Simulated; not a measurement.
```
Mg Ni C
1.0
     3.86932    0.00000    0.00000
     0.00000    3.86932    0.00000
     0.00000    0.00000    3.86932
Mg Ni C
1 3 1
Direct
  0.00000 0.00000 0.00000
  0.00000 0.50000 0.50000
  0.50000 0.00000 0.50000
  0.50000 0.50000 0.00000
  0.50000 0.50000 0.50000
```

Space group Pm-3m; started from the MgNi3C prototype; changed on purpose from its base cell (volume × 1.040); computed pressure about −6 GPa in this cell.

The calculation used DFT PBE, spin-orbit coupling, plane waves, PAW.

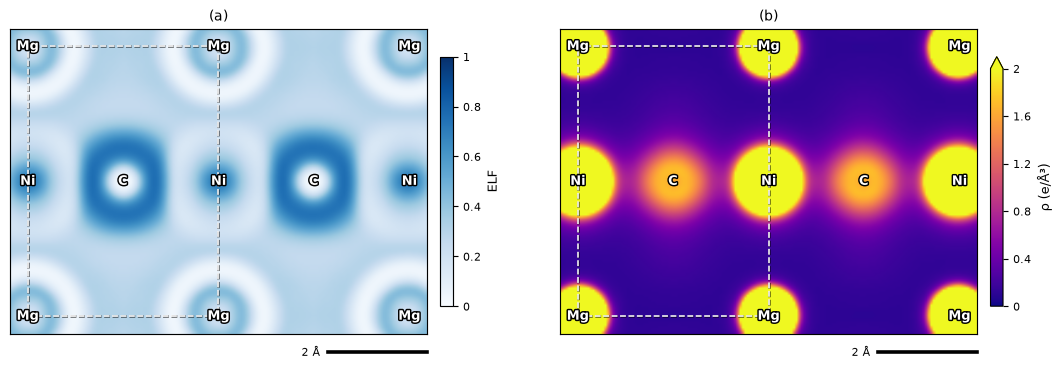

MgNi3C. (a) ELF; (b) valence charge density (pseudo) on the (101) plane of the calculation cell.

Q: Interpret the plot.

A:
- The plane passes through Mg, Ni and C nuclei.
- Ni–C (1.93 Å): the density is about 0.76 e/Å³ at the midpoint; the ELF peaks at about 0.75 in the valence shell of C, 0.6 Å from its nucleus, and is about 0.30 at the midpoint.
- Mg–Ni (2.74 Å): ρ at the midpoint is about 0.17 e/Å³, with its minimum of 0.13 e/Å³ about 1.1 Å from Mg; the ELF is about 0.30 at the midpoint: no shared electron pair shows on this line.
- Between the atoms the lowest density in this plane is 0.1 e/Å³.
- The features right at Ni lie inside the PAW spheres, where the map follows smoothed inner orbitals and isn't to be read closely.

Cost: the PBE single point with spin-orbit coupling behind this (5 atoms in its input) needed 75 s of wall time on 4 threads of Arm Neoverse V2, with a peak memory of 1.1 GiB. The command was `dft run input.yaml --threads 4 --pin off --max-ram 7168MiB --backend cpu --events-out ev --progress --plain --runs-dir out`. The host was shared, so the time is rough. The program was a development build.
